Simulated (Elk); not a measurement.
System: NiH.

```
Ni H
1.0
     3.67734    0.00000    0.00000
     0.00000    3.67734    0.00000
     0.00000    0.00000    3.67734
Ni H
4 4
Direct
  0.00000 0.00000 0.00000
  0.50000 0.50000 0.00000
  0.50000 0.00000 0.50000
  0.00000 0.50000 0.50000
  0.50000 0.00000 0.00000
  0.00000 0.50000 0.00000
  0.00000 0.00000 0.50000
  0.50000 0.50000 0.50000
```

Space group Fm-3m; a structure from a database of computed crystals, not necessarily the ambient phase; the SCF solution may not be the lowest one; spin-polarised.

These are results of Kohn-Sham DFT of a periodic cell, PBE, APW+lo converged (Elk 11.2.3 (patched build)), not measurements.

### What will maps of the electron density and electron localisation function show?

Ni–H (1.84 Å): the density is about 0.57 e/Å³ at the midpoint; the ELF climbs to about 1 towards the hydrogen.

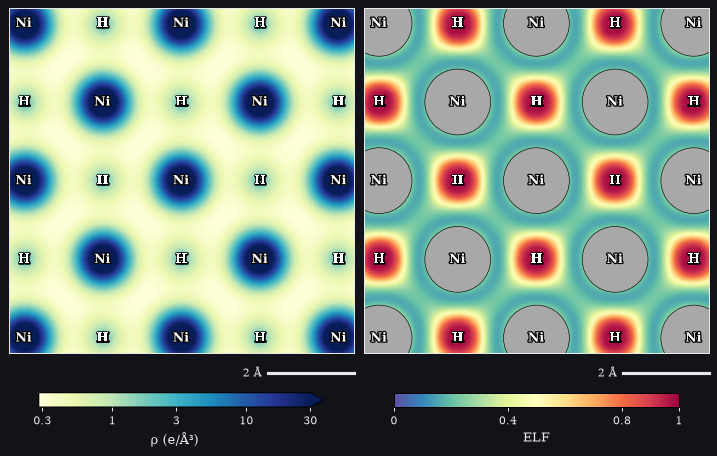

Computed electron density and electron localisation function on the (001) plane of the conventional cell, in this order. Grey discs cover the atomic cores in the ELF map. 

The calculation treats all electrons.

The PBE single point behind this (2 atoms in its input) took 5.2 min of wall time on 4 threads of Arm Neoverse V1. Command: `OMP_NUM_THREADS=4 elk`. The host was shared with other jobs, which can slow a run.
